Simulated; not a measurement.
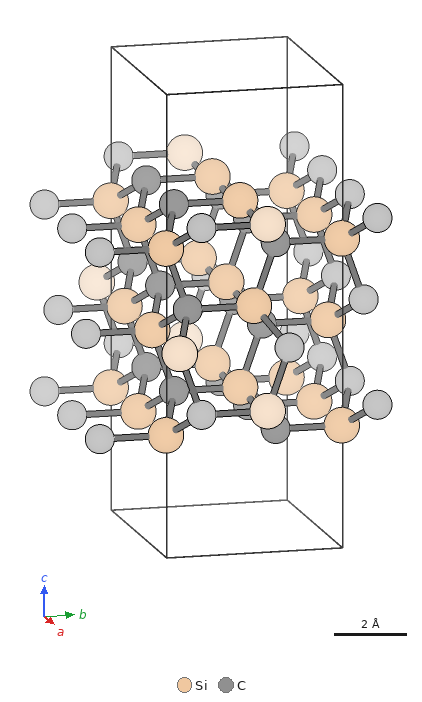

The input geometry (ball-and-stick view of the 2 × 1 repeat of the cell, with the vacuum cut short, seen slightly off an axis; neighbours outside the cell are drawn fainter). An atom can appear more than once, as a periodic image.

SiC: geometry relaxation (part 1 of 3)

The run: geometry relaxation of SiC (slab, 12 atoms in the cell). Method and program: DFT r2SCAN, scalar-relativistic, plane waves, PAW, no spin polarisation.

The structure derives from an entry of the Crystallography Open Database. The input holds or restrains some coordinates. It belongs to a series of runs on one base structure; here: clean slab, lower half held.

**Output**
```
Engine: dft, aarch64-unknown-linux-gnu
Pseudopotentials: kind: paw
Pseudopotential: Si, paw, valence charge 4, recommended cutoff 500 eV (meta_gga), Si.paw
Pseudopotential: C, paw, valence charge 4, recommended cutoff 500 eV (meta_gga), C.paw
Functional definition: r2SCAN
  parameter k0 = 0.174
  parameter k1 = 0.065
  parameter a1 = 4.9479
  exchange = r2scan_x(k0 = k0, k1 = k1, a1 = a1)
  correlation = r2scan_c
Crystal: 12 atoms, lattice volume = 360.378 Å³
Basis set: ecut = 500 eV, 9209 PW (Γ), exchange–correlation on 96×160×720 points (64 copies of the dense FFT grid, shifted against one another)
Bands: 36, of which v1, the nominal top of the filled ones, is band 24 counted from 1 (23 counted from 0)
Symmetry: 2 space group operations
k-points: 15 of 45 (time reversal used)
Non-local potential: Si, projectors of the file, l = 0: 2, l = 1: 2, l = 2: 2
Non-local potential: C, projectors of the file, l = 0: 2, l = 1: 2, l = 2: 1
PAW form: soft (Blöchl's): semilocal exchange-correlation on the pseudo side does not see the compensation charge
PAW frozen core: Si, regenerated for the run's functional (the file was generated under x = pbe(κ = 0.804, μ = 0.2195149727645171), c = pbe(β = 0.06672455060314922))
PAW frozen core: C, regenerated for the run's functional (the file was generated under x = pbe(κ = 0.804, μ = 0.2195149727645171), c = pbe(β = 0.06672455060314922))
PAW one-centre angular grid: Si, 302 points (default); XC on 160 Gauss nodes
PAW one-centre angular grid: C, 302 points (default); XC on 239 of its mesh's 2573 points in the sphere
Initial density: superposition of atomic densities (neutral atoms: chi_scale 0, normalization atom), corrected by the library's trained network
Initial wavefunctions: pseudopotential atomic-orbital guess
Functional: x = r2scan, c = r2scan; τ floored in thin density (d = 2e-4 eV/Å³)
SCF iter   1: F=—  HF=-5341.219441 eV  |F-HF|=—  |Δ(HF+E_count)|=         —  Δρ=5.62e-3  dr2=1.04e-1  dr2_τ=1.00e0  ethr=1.77e-3  p=0.000 e·Å  D=3.85e-15 V/Å  ΔV_dip=-0.00 eV  dr2_dipole=2.60e-9  V_vac-E_F(+/−)=5.09/5.09 eV  ⟨swp⟩=8.7  Hψ=3472  notcnv=0  defer=36
efield: sawtooth ramp at fractional position 0.9800 (placed from the atoms, in the widest stretch of the axis that holds none; the zero of the levels goes with the place), width 0.0400; the density the first Hamiltonian is built on has a dipole p = 0.000 e·Å; the dipole correction subtracts the counter field D = 3.85e-15 V/Å, which shifts the + side's vacuum level by -0.00 eV against the − side's; the planar-averaged density in the ramp window peaks in size at 3.0e-6 e/Å³
preconditioner: auto → Resta (q_TF=auto, 1.950 Å⁻¹)  ε∞=2.4  [insulator: Δε(μ)=0.717 eV  Ē_g=11.368 eV  σ=0.050 eV  W_gap=1.00  n_scr=36 (ndim 8)  ℏωp=13.6 eV  f_vac=0.564  D(μ)=0.00/eV (n_scr^D=0)  ε∞_Penn≈2.4  vacuum switching on, ρ_ref=9.4e-3 e/Å³]
SCF iter   2: F=—  HF=-5341.468683 eV  |F-HF|=—  |Δ(HF+E_count)|=   2.49e-1  Δρ=3.82e-3  dr2=3.67e-2  dr2_τ=9.20e-4  ethr=2.17e-4  p=-0.000 e·Å  D=-1.27e-5 V/Å  ΔV_dip=0.00 eV  dr2_dipole=1.29e-9  V_vac-E_F(+/−)=5.05/5.05 eV  ⟨swp⟩=3.1  Hψ=1164  notcnv=0  defer=100
SCF iter   3: F=—  HF=-5341.467792 eV  |F-HF|=—  |Δ(HF+E_count)|=   8.91e-4  Δρ=1.69e-3  dr2=1.17e-2  dr2_τ=5.69e-4  ethr=7.64e-5  p=-0.000 e·Å  D=-3.05e-6 V/Å  ΔV_dip=0.00 eV  dr2_dipole=4.15e-12  V_vac-E_F(+/−)=5.12/5.12 eV  ⟨swp⟩=2.9  Hψ=823  notcnv=0  defer=100
SCF iter   4: F=—  HF=-5341.467768 eV  |F-HF|=—  |Δ(HF+E_count)|=   2.42e-5  Δρ=4.30e-4  dr2=1.47e-3  dr2_τ=1.15e-4  ethr=2.44e-5  p=0.000 e·Å  D=3.05e-6 V/Å  ΔV_dip=-0.00 eV  dr2_dipole=3.77e-10  V_vac-E_F(+/−)=5.14/5.14 eV  ⟨swp⟩=2.4  Hψ=845  notcnv=0  defer=100
SCF iter   5: F=—  HF=-5341.467561 eV  |F-HF|=—  |Δ(HF+E_count)|=   2.07e-4  Δρ=1.20e-4  dr2=6.65e-5  dr2_τ=3.02e-6  ethr=3.07e-6  p=0.000 e·Å  D=5.08e-6 V/Å  ΔV_dip=-0.00 eV  dr2_dipole=2.45e-9  V_vac-E_F(+/−)=5.13/5.13 eV  ⟨swp⟩=2.4  Hψ=808  notcnv=0  defer=100
SCF iter   6: F=-5341.467584 eV  HF=-5341.467577 eV  |F-HF|=6.41e-6  |Δ(HF+E_count)|=   1.63e-5  Δρ=4.35e-5  dr2=8.23e-6  dr2_τ=5.22e-7  ethr=4.69e-8  p=-0.000 e·Å  D=-8.18e-6 V/Å  ΔV_dip=0.00 eV  dr2_dipole=6.72e-9  V_vac-E_F(+/−)=5.13/5.13 eV  ⟨swp⟩=30.1  Hψ=7643  notcnv=0
SCF 1 converged in 6 iterations: F = -5341.467584 eV  dr2 = 8.23e-6
  greatest PAW one-centre occupation: 0.664 electrons in one spin orbital (limit 2), on the C atom at site 3 (counted from 0), in its partial waves of l = 0
relax step   1: F+E_penalty+E_count = -5341.46758351 eV  Δ(F+E_penalty+E_count) = +0.000e0 eV  max|allowed force component| = 2.664e0 eV/Å  Δτ_max = 0.0000 Å  (6 SCF iters, dr2 threshold 2.25e-5 eV, accepted)
Initial density: handed on by an earlier stage of this run
Initial wavefunctions: those handed on with the density
iter 1 solved again at ethr=5.76e-4 eV; its pass at ethr=3.10e-3 eV (dr2=2.76e-1 eV) is discarded
SCF iter   1: F=—  HF=-5342.001395 eV  |F-HF|=—  |Δ(HF+E_count)|=         —  Δρ=7.25e-3  dr2=2.85e-1  dr2_τ=1.24e-1  ethr=5.76e-4  p=-0.000 e·Å  D=-8.18e-6 V/Å  ΔV_dip=0.00 eV  dr2_dipole=9.57e-3  V_vac-E_F(+/−)=5.15/5.15 eV  ⟨swp⟩=2.4  Hψ=2567  notcnv=0  defer=91
efield: sawtooth ramp at fractional position 0.9800 (handed on by an earlier solve), width 0.0400; the density the first Hamiltonian is built on has a dipole p = -0.000 e·Å; the dipole correction subtracts the counter field D = -8.18e-6 V/Å, which shifts the + side's vacuum level by +0.00 eV against the − side's; the planar-averaged density in the ramp window peaks in size at 2.7e-8 e/Å³
preconditioner: auto → Resta (q_TF=auto, 1.950 Å⁻¹)  ε∞=2.4  [insulator: Δε(μ)=0.809 eV  Ē_g=11.516 eV  σ=0.050 eV  W_gap=1.00  n_scr=36 (ndim 8)  ℏωp=13.6 eV  f_vac=0.572  D(μ)=0.00/eV (n_scr^D=0)  ε∞_Penn≈2.4  vacuum switching on, ρ_ref=9.6e-3 e/Å³]
SCF iter   2: F=—  HF=-5342.006917 eV  |F-HF|=—  |Δ(HF+E_count)|=   5.52e-3  Δρ=3.16e-3  dr2=5.30e-2  dr2_τ=5.35e-3  ethr=5.76e-4  p=0.041 e·Å  D=2.08e-2 V/Å  ΔV_dip=-0.48 eV  dr2_dipole=6.51e-3  V_vac-E_F(+/−)=4.70/5.18 eV  ⟨swp⟩=3.1  Hψ=903  notcnv=0  defer=91
SCF iter   3: F=—  HF=-5342.001459 eV  |F-HF|=—  |Δ(HF+E_count)|=   5.46e-3  Δρ=1.71e-3  dr2=1.14e-2  dr2_τ=1.80e-4  ethr=1.10e-4  p=0.011 e·Å  D=5.59e-3 V/Å  ΔV_dip=-0.13 eV  dr2_dipole=1.08e-3  V_vac-E_F(+/−)=5.01/5.14 eV  ⟨swp⟩=2.7  Hψ=900  notcnv=0  defer=91
SCF iter   4: F=—  HF=-5342.003300 eV  |F-HF|=—  |Δ(HF+E_count)|=   1.84e-3  Δρ=9.44e-4  dr2=1.12e-2  dr2_τ=1.59e-4  ethr=2.38e-5  p=0.028 e·Å  D=1.39e-2 V/Å  ΔV_dip=-0.32 eV  dr2_dipole=3.84e-3  V_vac-E_F(+/−)=4.87/5.19 eV  ⟨swp⟩=2.7  Hψ=977  notcnv=0  defer=91
SCF iter   5: F=—  HF=-5342.001945 eV  |F-HF|=—  |Δ(HF+E_count)|=   1.36e-3  Δρ=2.99e-4  dr2=2.67e-4  dr2_τ=1.15e-5  ethr=2.34e-5  p=0.014 e·Å  D=7.11e-3 V/Å  ΔV_dip=-0.17 eV  dr2_dipole=1.28e-5  V_vac-E_F(+/−)=5.00/5.16 eV  ⟨swp⟩=2.1  Hψ=605  notcnv=0  defer=91
SCF iter   6: F=—  HF=-5342.002060 eV  |F-HF|=—  |Δ(HF+E_count)|=   1.15e-4  Δρ=1.19e-4  dr2=6.79e-5  dr2_τ=3.80e-6  ethr=5.57e-7  p=0.013 e·Å  D=6.66e-3 V/Å  ΔV_dip=-0.15 eV  dr2_dipole=2.24e-6  V_vac-E_F(+/−)=5.00/5.16 eV  ⟨swp⟩=2.7  Hψ=1029  notcnv=0  defer=91
SCF iter   7: F=-5342.002075 eV  HF=-5342.002072 eV  |F-HF|=2.60e-6  |Δ(HF+E_count)|=   1.17e-5  Δρ=3.17e-5  dr2=3.91e-6  dr2_τ=2.22e-7  ethr=1.42e-7  p=0.013 e·Å  D=6.42e-3 V/Å  ΔV_dip=-0.15 eV  dr2_dipole=1.37e-7  V_vac-E_F(+/−)=5.01/5.16 eV  ⟨swp⟩=29.7  Hψ=7404  notcnv=0
SCF 2 converged in 7 iterations: F = -5342.002075 eV  dr2 = 3.91e-6
  greatest PAW one-centre occupation: 0.667 electrons in one spin orbital (limit 2), on the C atom at site 9 (counted from 0), in its partial waves of l = 0
relax step   2: F+E_penalty+E_count = -5342.00207451 eV  Δ(F+E_penalty+E_count) = -5.345e-1 eV  max|allowed force component| = 1.734e0 eV/Å  Δτ_max = 0.1837 Å  (7 SCF iters, dr2 threshold 1.00e-4 eV, accepted)
iter 1 solved again at ethr=6.30e-4 eV; its pass at ethr=3.10e-3 eV (dr2=3.02e-1 eV) is discarded
SCF iter   1: F=—  HF=-5342.195193 eV  |F-HF|=—  |Δ(HF+E_count)|=         —  Δρ=8.40e-3  dr2=3.05e-1  dr2_τ=1.26e-1  ethr=6.30e-4  p=0.013 e·Å  D=6.42e-3 V/Å  ΔV_dip=-0.15 eV  dr2_dipole=2.67e-4  V_vac-E_F(+/−)=5.01/5.16 eV  ⟨swp⟩=1.7  Hψ=2337  notcnv=0  defer=99
efield: sawtooth ramp at fractional position 0.9800 (handed on by an earlier solve), width 0.0400; the density the first Hamiltonian is built on has a dipole p = 0.013 e·Å; the dipole correction subtracts the counter field D = 6.42e-3 V/Å, which shifts the + side's vacuum level by -0.15 eV against the − side's; the planar-averaged density in the ramp window peaks in size at 1.2e-8 e/Å³
preconditioner: auto → Resta (q_TF=auto, 1.950 Å⁻¹)  ε∞=2.4  [insulator: Δε(μ)=0.823 eV  Ē_g=11.607 eV  σ=0.050 eV  W_gap=1.00  n_scr=36 (ndim 8)  ℏωp=13.6 eV  f_vac=0.575  D(μ)=0.00/eV (n_scr^D=0)  ε∞_Penn≈2.4  vacuum switching on, ρ_ref=9.8e-3 e/Å³]
SCF iter   2: F=—  HF=-5342.151690 eV  |F-HF|=—  |Δ(HF+E_count)|=   4.35e-2  Δρ=2.89e-3  dr2=3.41e-2  dr2_τ=5.54e-3  ethr=6.30e-4  p=0.008 e·Å  D=3.82e-3 V/Å  ΔV_dip=-0.09 eV  dr2_dipole=2.01e-3  V_vac-E_F(+/−)=5.07/5.16 eV  ⟨swp⟩=3.0  Hψ=894  notcnv=0  defer=99
SCF iter   3: F=—  HF=-5342.146285 eV  |F-HF|=—  |Δ(HF+E_count)|=   5.40e-3  Δρ=1.46e-3  dr2=8.59e-3  dr2_τ=4.30e-4  ethr=7.11e-5  p=0.029 e·Å  D=1.44e-2 V/Å  ΔV_dip=-0.34 eV  dr2_dipole=9.32e-4  V_vac-E_F(+/−)=4.83/5.17 eV  ⟨swp⟩=2.3  Hψ=1042  notcnv=0  defer=99
SCF iter   4: F=—  HF=-5342.146352 eV  |F-HF|=—  |Δ(HF+E_count)|=   6.71e-5  Δρ=4.69e-4  dr2=2.15e-3  dr2_τ=2.82e-5  ethr=1.79e-5  p=0.017 e·Å  D=8.30e-3 V/Å  ΔV_dip=-0.19 eV  dr2_dipole=8.21e-4  V_vac-E_F(+/−)=4.95/5.15 eV  ⟨swp⟩=2.0  Hψ=857  notcnv=0  defer=99
SCF iter   5: F=—  HF=-5342.146285 eV  |F-HF|=—  |Δ(HF+E_count)|=   6.65e-5  Δρ=2.45e-4  dr2=2.57e-4  dr2_τ=7.18e-6  ethr=4.48e-6  p=0.025 e·Å  D=1.26e-2 V/Å  ΔV_dip=-0.29 eV  dr2_dipole=4.74e-5  V_vac-E_F(+/−)=4.87/5.16 eV  ⟨swp⟩=2.4  Hψ=751  notcnv=0  defer=99
SCF iter   6: F=-5342.146372 eV  HF=-5342.146368 eV  |F-HF|=3.28e-6  |Δ(HF+E_count)|=   8.30e-5  Δρ=8.34e-5  dr2=2.73e-5  dr2_τ=7.83e-7  ethr=2.08e-7  p=0.024 e·Å  D=1.20e-2 V/Å  ΔV_dip=-0.28 eV  dr2_dipole=1.23e-6  V_vac-E_F(+/−)=4.88/5.16 eV  ⟨swp⟩=27.0  Hψ=7188  notcnv=0
SCF 3 converged in 6 iterations: F = -5342.146372 eV  dr2 = 2.73e-5
  greatest PAW one-centre occupation: 0.677 electrons in one spin orbital (limit 2), on the C atom at site 11 (counted from 0), in its partial waves of l = 0
relax step   3: F+E_penalty+E_count = -5342.14637169 eV  Δ(F+E_penalty+E_count) = -1.443e-1 eV  max|allowed force component| = 2.218e0 eV/Å  Δτ_max = 0.1495 Å  (6 SCF iters, dr2 threshold 1.00e-4 eV, accepted)
SCF iter   1: F=—  HF=-5342.216662 eV  |F-HF|=—  |Δ(HF+E_count)|=         —  Δρ=3.02e-3  dr2=3.94e-2  dr2_τ=1.51e-2  ethr=5.55e-4  p=0.024 e·Å  D=1.20e-2 V/Å  ΔV_dip=-0.28 eV  dr2_dipole=3.25e-5  V_vac-E_F(+/−)=4.87/5.15 eV  ⟨swp⟩=3.0  Hψ=1246  notcnv=0  defer=95
efield: sawtooth ramp at fractional position 0.9800 (handed on by an earlier solve), width 0.0400; the density the first Hamiltonian is built on has a dipole p = 0.024 e·Å; the dipole correction subtracts the counter field D = 1.20e-2 V/Å, which shifts the + side's vacuum level by -0.28 eV against the − side's; the planar-averaged density in the ramp window peaks in size at 1.9e-8 e/Å³
preconditioner: auto → Resta (q_TF=auto, 1.950 Å⁻¹)  ε∞=2.4  [insulator: Δε(μ)=0.816 eV  Ē_g=11.559 eV  σ=0.050 eV  W_gap=1.00  n_scr=36 (ndim 8)  ℏωp=13.6 eV  f_vac=0.576  D(μ)=0.00/eV (n_scr^D=0)  ε∞_Penn≈2.4  vacuum switching on, ρ_ref=9.7e-3 e/Å³]
SCF iter   2: F=—  HF=-5342.209114 eV  |F-HF|=—  |Δ(HF+E_count)|=   7.55e-3  Δρ=9.77e-4  dr2=4.25e-3  dr2_τ=4.24e-4  ethr=8.22e-5  p=0.026 e·Å  D=1.29e-2 V/Å  ΔV_dip=-0.30 eV  dr2_dipole=3.47e-4  V_vac-E_F(+/−)=4.86/5.16 eV  ⟨swp⟩=2.3  Hψ=1087  notcnv=0  defer=99
SCF iter   3: F=—  HF=-5342.208357 eV  |F-HF|=—  |Δ(HF+E_count)|=   7.57e-4  Δρ=5.22e-4  dr2=1.75e-3  dr2_τ=8.64e-5  ethr=8.85e-6  p=0.015 e·Å  D=7.63e-3 V/Å  ΔV_dip=-0.18 eV  dr2_dipole=3.27e-4  V_vac-E_F(+/−)=4.97/5.15 eV  ⟨swp⟩=2.1  Hψ=752  notcnv=0  defer=99
SCF iter   4: F=—  HF=-5342.208214 eV  |F-HF|=—  |Δ(HF+E_count)|=   1.43e-4  Δρ=1.86e-4  dr2=3.09e-4  dr2_τ=6.09e-6  ethr=3.64e-6  p=0.021 e·Å  D=1.05e-2 V/Å  ΔV_dip=-0.24 eV  dr2_dipole=1.24e-4  V_vac-E_F(+/−)=4.91/5.16 eV  ⟨swp⟩=2.4  Hψ=817  notcnv=0  defer=99
SCF iter   5: F=-5342.208203 eV  HF=-5342.208208 eV  |F-HF|=5.73e-6  |Δ(HF+E_count)|=   5.62e-6  Δρ=8.35e-5  dr2=3.12e-5  dr2_τ=1.71e-6  ethr=2.08e-7  p=0.018 e·Å  D=8.83e-3 V/Å  ΔV_dip=-0.20 eV  dr2_dipole=8.74e-7  V_vac-E_F(+/−)=4.95/5.15 eV  ⟨swp⟩=25.3  Hψ=6916  notcnv=0
SCF 4 converged in 5 iterations: F = -5342.208203 eV  dr2 = 3.12e-5
  greatest PAW one-centre occupation: 0.672 electrons in one spin orbital (limit 2), on the C atom at site 11 (counted from 0), in its partial waves of l = 0
relax step   4: F+E_penalty+E_count = -5342.20820265 eV  Δ(F+E_penalty+E_count) = -6.183e-2 eV  max|allowed force component| = 9.688e-2 eV/Å  Δτ_max = 0.0350 Å  (5 SCF iters, dr2 threshold 1.00e-4 eV, accepted)
```

Time and hardware: a run of the r2SCAN relaxation behind this (12 atoms in its input) took 1.8 min on 4 threads of Arm Neoverse V1, with a peak memory of 1.4 GiB. Command: `dft run input.yaml --threads 4 --pin off --max-ram 10240MiB --backend cpu --events-out ev --progress --plain --runs-dir out`. The host was shared, and the program was a development build.
